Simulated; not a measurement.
System: AlNi.

```yaml
crystal:
  lattice:
    - [4.60136, 0.00000, 0.00000]
    - [0.00000, 2.78936, 0.00000]
    - [-1.35645, 0.00000, 3.88084]
  atoms:
    - { symbol: Ni, position: [0.00000, 0.50000, 0.50000] }
    - { symbol: Ni, position: [0.50000, 0.00000, 0.50000] }
    - { symbol: Al, position: [0.00000, 0.00000, 0.00000] }
    - { symbol: Al, position: [0.50000, 0.50000, 0.00000] }
```

Space group C2/m; a cell that goes back to a database of computed crystals (as listed there, or changed since), not necessarily the ambient phase; computed pressure about 6 GPa in this cell; the program warned that a starting moment wasn't kept; spin-polarised, but the moments vanished.

All numbers below come from Kohn-Sham DFT of a periodic cell, RPBE, built-in PAW.

Predict the valence pseudo-density and electron localisation function between the atoms.

Answer. Al–Ni (2.53 Å): ρ at the midpoint is about 0.3 e/Å³; the ELF is about 0.45 at the midpoint.

Does the calculation give a band gap?

Answer. It is gapless in this calculation (a metal or semimetal).

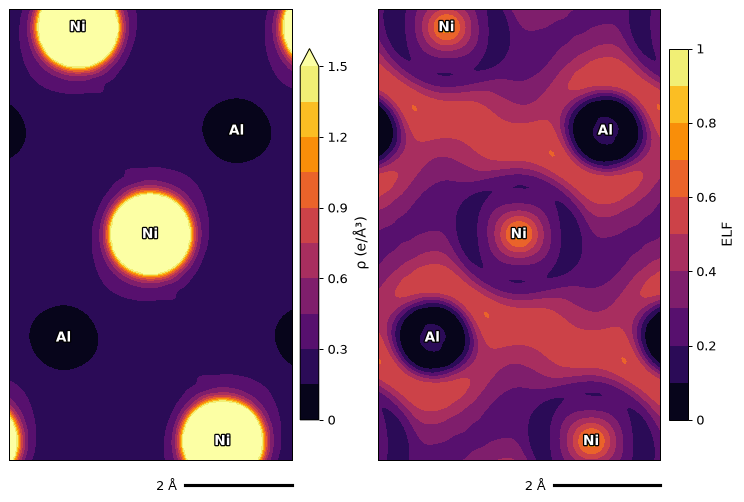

Computed valence pseudo-density and electron localisation function on the (010) plane of the conventional cell, in this order. 

In a PAW calculation such maps are meaningful between the atoms, not at the nuclei.

Run time: the RPBE single point behind this (2 atoms in its input) took 9.2 s of wall time on 2 threads of Arm Neoverse V1, with a peak memory of 0.43 GiB. Launch command: `dft run input.yaml --threads 2 --pin off --max-ram 5632MiB --backend cpu --events-out ev --progress --plain --runs-dir out`. The host was shared, and the program was a development build.
